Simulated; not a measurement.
Hf$_{7}$O$_{16}$ (cell with a defect)

```
Hf O
1.0
    -4.83012   -4.83012    0.00000
    -4.83012    4.83012    0.00000
     4.83012    0.00000   -6.41943
Hf O
7 16
Cartesian
  -4.9098 0.0175 -0.0291
  -0.0922 0.0802 -3.1947
  -0.0315 -4.7642 -6.3588
  -2.5211 2.4426 -1.5239
  -2.2893 -2.4816 -4.7434
  -2.3571 -2.5531 -1.6451
  -2.4653 2.5009 -4.8650
  -3.9145 3.9229 -1.6594
  -3.9659 -1.3372 -5.2059
  -3.5061 -0.8776 -1.1818
  0.8900 -0.9312 -4.7314
  -3.2264 1.5409 -3.2213
  1.4228 1.4935 -6.3228
  -3.3979 -3.3354 -3.2027
  -3.3326 1.4246 -6.4071
  -1.5638 3.2099 -3.1671
  -1.4445 -1.5062 -6.4070
  -1.5125 -1.4390 -3.1853
  -1.5106 -1.4345 -0.0596
  -0.9909 0.9748 -1.5642
  -0.9837 -3.9322 -4.8803
  -5.7257 0.9841 -1.5091
  -0.9892 0.9779 -4.8246
```

Spin-polarised.

The calculation used an electronic-structure code, DFT PBEsol, scalar-relativistic, plane waves, PAW.

The density is the valence pseudo-density of a PAW calculation; it isn't the true density close to the nuclei.

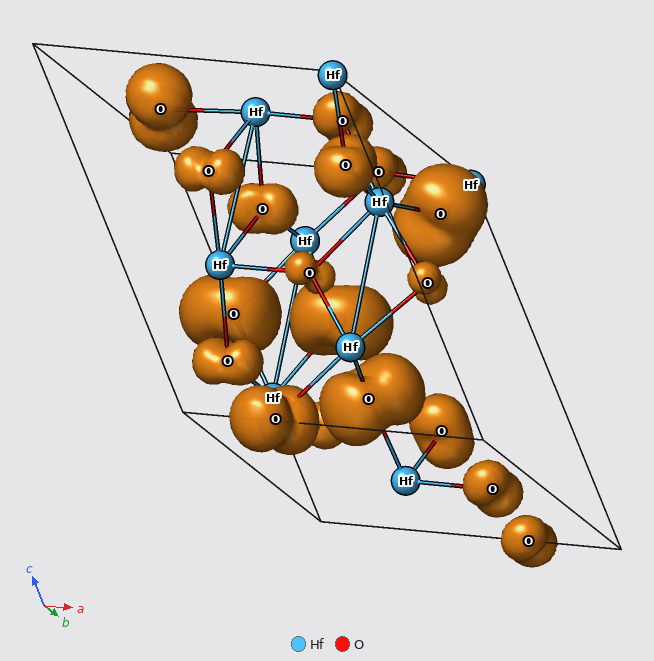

Figure 1. Isosurfaces of the magnetisation density (up minus down) at +0.03 (orange) and −0.03 e/Å³ (purple), seen at an oblique angle. Sticks mark near contacts.

**Describe the spin distribution.**

The largest spin moments sit on O: +0.6 μB (×4) and +0.3 μB (×2) in one cell of 23 atoms, with smaller moments on other sites: O (up to +0.11 μB): parallel moments (a ferromagnetic arrangement) in this solution. The cell of the calculation (23 atoms) carries 4.0 μB of net spin moment. Only one sign reaches the isovalue.

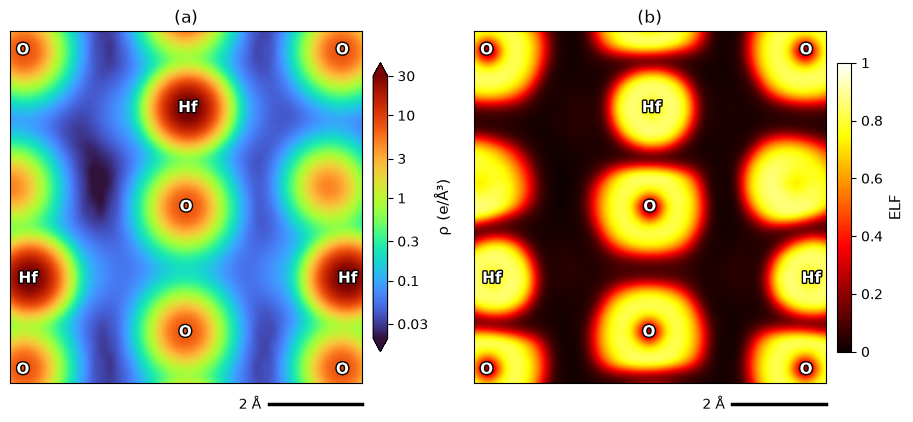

Figure 2. (a) valence electron density; (b) ELF on the (001) plane of the calculation cell.

**Read the bonding off the picture.**

- Atoms in the plane: Hf and O.
- Atoms just off the plane (O, 0.4 Å away) can leave unmarked features too.
- Hf–O (1.96 Å): the density is about 1.1 e/Å³ at the midpoint; the ELF peaks at about 0.80 in the valence shell of O, 0.6 Å from its nucleus, and drops to about 0.20 between the two atoms; no localised pair shows between them.
- Hf–O (2.12 Å): ρ at the midpoint is about 0.69 e/Å³; the ELF peaks at about 0.85 in the valence shell of O, 0.6 Å from its nucleus, and drops to about 0.15 between the two atoms (no localised pair shows between them).
- Between the atoms the lowest density in this plane is 0.02 e/Å³.
- The features right at Hf lie inside the PAW spheres, where the map follows smoothed inner orbitals and isn't to be read closely.

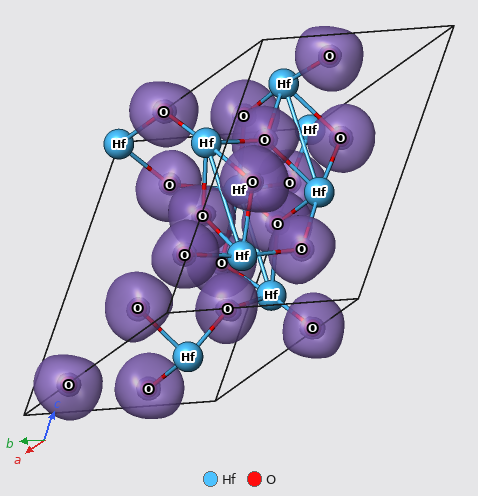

Figure 3. Isosurface of the ELF at 0.65 (purple), seen at an oblique angle. Only the valence region is drawn (cores and ρ < 0.01 e/Å³ removed). Sticks mark near contacts.

**What do the ELF domains correspond to?**

At this value the surface marks out 16 regions wrapped around O (the valence shell of each), counted in one cell of 23 atoms. Any copies at cell faces, edges or corners count once. Profiles from the grid: Hf–O (1.95 Å): the ELF peaks at about 0.80 in the valence shell of O, 0.6 Å from its nucleus, and drops to about 0.20 between the two atoms; no localised pair shows between them. Hf–Hf (3.10 Å): the ELF is about 0.10 at the midpoint: no localised pair shows between them.

**Does the calculation give a band gap?**

It is metallic or semimetallic at this level of theory: no gap opens.

Cost: the PBEsol relaxation behind this (23 atoms in its input) needed 15 min (wall time) on 4 threads of Arm Neoverse N1, with a peak memory of 1.6 GiB. Command: `dft run input.yaml --threads 4 --pin off --max-ram 10240MiB --backend cpu --events-out ev --progress --plain --runs-dir out`. The host was shared, so the time is rough. The program was a development build.
